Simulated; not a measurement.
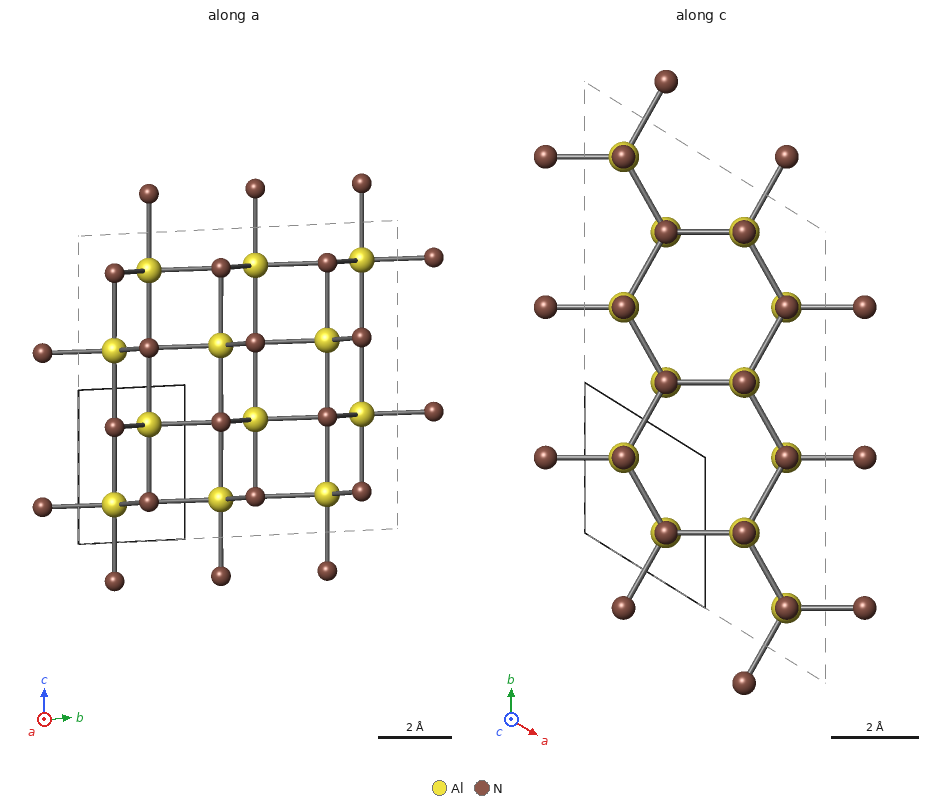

View along the a axis and along the c axis, drawn as a ball-and-stick model. Shown are 2×3×2 repeats of the simulation cell, one of them outlined in solid lines. Some neighbours outside the box are added.

Here is the input:
```yaml
crystal:
  lattice:
    - [3.2861487544, -0.1071469442, 0.1324846297]
    - [-1.7358663528, 3.0065956316, -1.15044e-05]
    - [0.16750252, 0.0966908297, 4.2762137087]
  atoms:
    - { symbol: Al, position: [0.3256688044, 0.6623759776, 0.7545251956] }
    - { symbol: Al, position: [0.6743311956, 0.3367071632, 0.2454748044] }
    - { symbol: "N", position: [0.3229702052, 0.6619435373, 0.2519890822] }
    - { symbol: "N", position: [0.6770297948, 0.338973322, 0.7480109178] }
basis:
  ecutwfc: 420
kpoints:
  mp_grid: { grid: [9, 9, 6] }
hamiltonian:
  xc: pbe
scf:
  occupations: { method: gaussian, width: 0.02 }
output:
  forces: true
  stress: true
  eigenvalues: true
  populations: true
```

Setup: unnamed code, DFT PBE, scalar-relativistic, plane waves, PAW; E_cut = 420 eV, a 9×9×6 sampling of the Brillouin zone, Gaussian smearing of 0.02 eV, no spin polarisation.

> Is the electronic structure metallic or gapped?

A semiconductor at this level, with a gap of 2.59 eV on the k-mesh (the true edges may lie between mesh points, so the gap can be somewhat smaller).

> How far is the cell from zero pressure?

The computed pressure is -4.1 GPa (stretched: it would shrink). The stress isn't hydrostatic: its largest component is 14.9 GPa in size.

The starting point was a structure listed in the Materials Project. The cell was then strained or its atoms displaced on purpose. It went into a calculation with the program.

At this level of theory the cell isn't at rest (stretched, at -4 GPa and force components up to 1.8 eV/Å), so its distances can differ from those at equilibrium, the more so the softer the solid.

Cost: the PBE single point behind this (4 atoms in its input) took 13 s of wall time on one thread (processor not recorded). The program was a development build.
